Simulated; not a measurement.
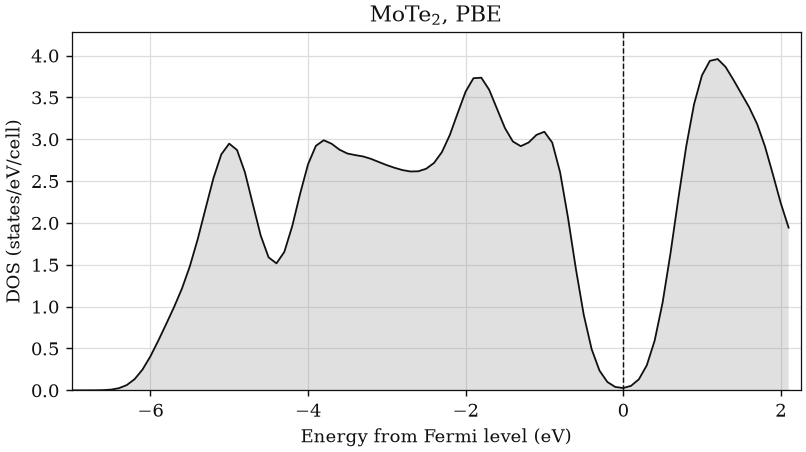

Density of states. Energies are counted from the Fermi level. The DOS curve is built from the levels of the k mesh with Gaussians 0.55 eV wide, which also blur the band edges; ripples of that width can come from the mesh.

Structure: MoTe₂, space group P-6m2 (No. 187), 3 atoms in the cell, relaxed with r2SCAN+rVV10; a = 3.537 Å, c = 7.827 Å (hexagonal axes).

Method: PBE, built-in PAW set, no spin polarisation, no spin-orbit coupling, 12×12×4 k mesh, 420 eV cutoff.

Q: Is there a gap at the Fermi level, and how wide?

A: There is a gap; over the k points computed it is 1.03 eV.

Q: Where is the tallest peak of the filled states in the window?

A: Within the window shown, the tallest peak of the filled states lies 1.3 eV under the valence-band top, at about 3.7 states per eV and cell.

Spin-orbit coupling is left out, which matters for Te and Mo. LDA, GGA and most meta-GGA functionals understate gaps. The usual form of MoTe2 is the layered 2H one (or 1T′).

Cost: the PBE band structure behind this (3 atoms in its input) needed 11 s of wall time on 2 threads of Arm Neoverse V1. Launch command: `dft run input.yaml --threads 2 --pin off --max-ram 2211MiB --backend cpu --events-out ev --progress --plain --runs-dir out`. The host was shared, and the program was a development build.
